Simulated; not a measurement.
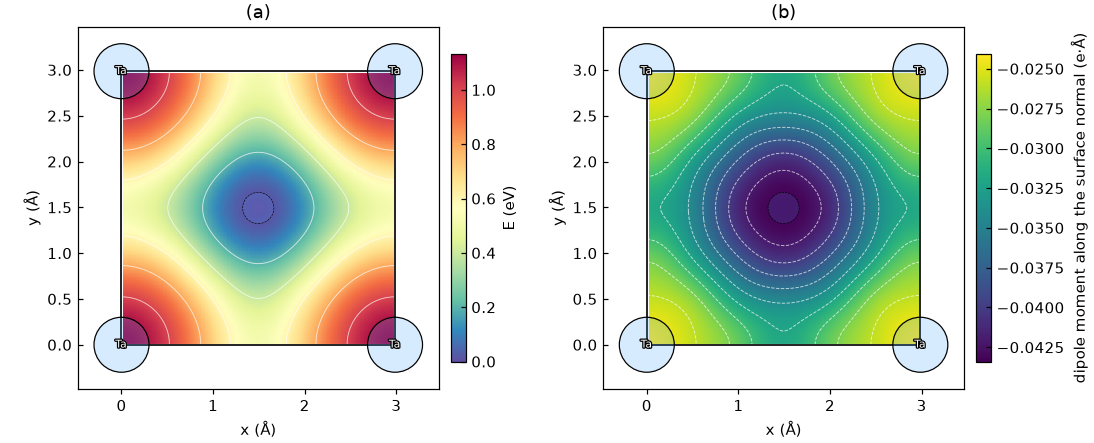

Si on a Ta(100) slab cut from the Fm-3m phase, its upper half relaxed before the scan (3 atoms of substrate and one adsorbate in a 1 × 1 cell). Si is moved over the surface cell; relaxed at each place: the height of the adsorbate's atoms; substrate rigid; the origin of the map has the adsorbate above Ta3. Places are given modulo a cell vector. The map is drawn in real space over the plane of the surface. The scan uses a 6 × 6 grid; 10 points were computed and 26 follow by symmetry. Energies are in eV, from the lowest grid point. With one adsorbate in each 1 × 1 cell, its nearest image is 3.0 Å away, so neighbouring adsorbates interact. Method: DFT PBE, scalar-relativistic, plane waves, PAW. Settings: cutoff 420 eV, k-mesh 9×9×1, gaussian smearing 0.1 eV, no spin polarisation.

Panel (a) is the energy and panel (b) the computed dipole moment along the surface normal on the same grid.

The picture shows a smooth colour map with a few white contour lines, labelled circles for the atoms of the top layer and small ones for the second layer, the outline of one cell of the plane. Between grid points the surface is interpolated.

How does the dipole moment along the surface normal vary over the map, and what is it at the lowest grid point?

Answer. It runs from −0.04 e·Å at a fourfold hollow over a second-layer Ta atom, (3/6, 3/6) of the cell vectors to −0.02 e·Å at the top site over a surface Ta atom, (0/6, 0/6) of the cell vectors. At the lowest grid point, a fourfold hollow over a second-layer Ta atom, (3/6, 3/6) of the cell vectors, it is −0.04 e·Å.

```tsv
second ↓, first →	0/6	1/6	2/6	3/6	4/6	5/6
5/6	−0.03	−0.03	−0.03	−0.03	−0.03	−0.03
4/6	−0.03	−0.03	−0.04	−0.04	−0.04	−0.03
3/6	−0.03	−0.03	−0.04	−0.04	−0.04	−0.03
2/6	−0.03	−0.03	−0.04	−0.04	−0.04	−0.03
1/6	−0.03	−0.03	−0.03	−0.03	−0.03	−0.03
0/6	−0.02	−0.03	−0.03	−0.03	−0.03	−0.03
```

PAW datasets: the set soft_1.

Time and hardware: the run behind this (4 atoms in its input) needed 3.3 min (wall time) on one thread of Intel Xeon 6975P-C (Granite Rapids). Command: `dft run input.yaml --threads 1 --pin off --max-ram 3072MiB --backend cpu --events-out ev --progress --plain --runs-dir out`. The host was shared with other jobs. The program was a development build.
